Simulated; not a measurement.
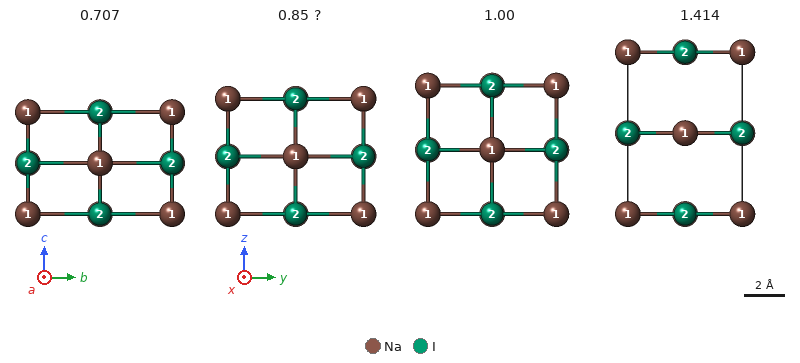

A scan of a crystal of NaI (Fm-3m): the ratio of the cell's length along z to its lengths across, counted as 1 for the reference, is changed at fixed volume (a tetragonal or Bain path), with the atoms kept at their fractional coordinates. x, y and z are the Cartesian axes of the input. The picture is a ball-and-stick view of the conventional cell (4 times the calculation's cell), seen along the a axis. Lengths and directions refer to the drawn axes.

Method: DFT PBE, scalar-relativistic, plane waves, PAW. (plane-wave cutoff 420 eV; k-point mesh 8 × 8 × 8; occupations gaussian; smearing width 0.05 eV; no spin polarisation). Energies (free energies at the smearing named) are counted from the cell as listed in its source, which wasn't relaxed.

```csv
axial ratio over its reference value,ΔE (meV/atom)
0.707,392
0.780,164
0.850,?
1.000,0
1.200,52
1.300,108
1.414,192
```

Estimate the missing energy from the other rows, and compare with the calculation.

Answer. A straight line between the two neighbours gives 112 meV/atom. A cubic through the four nearest rows (0.707, 0.780, 1.000, 1.200) gives, with Lagrange weights, (−0.3485)(392) + (1.1130)(164) + (0.2718)(0) + (−0.0363)(52) = 44 meV/atom. The calculation gives 60 meV/atom, so the cubic is 16 meV/atom too low and the straight line 52 meV/atom too high, as the curve bends upwards here.

The whole profile:

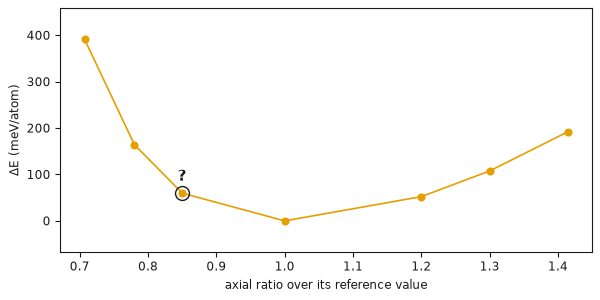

Time and hardware: 7 of the runs behind this (PBE single point; inputs of 2 atoms) took 4.2 to 10 s of wall time each (median 6.7 s), on one thread of Arm Neoverse N1. Launch command: `dft run input.yaml --threads 1 --pin off --max-ram 1228MiB --backend cpu --events-out ev --progress --plain --runs-dir out`. The hosts were shared, so the times are rough. The program was a development build.
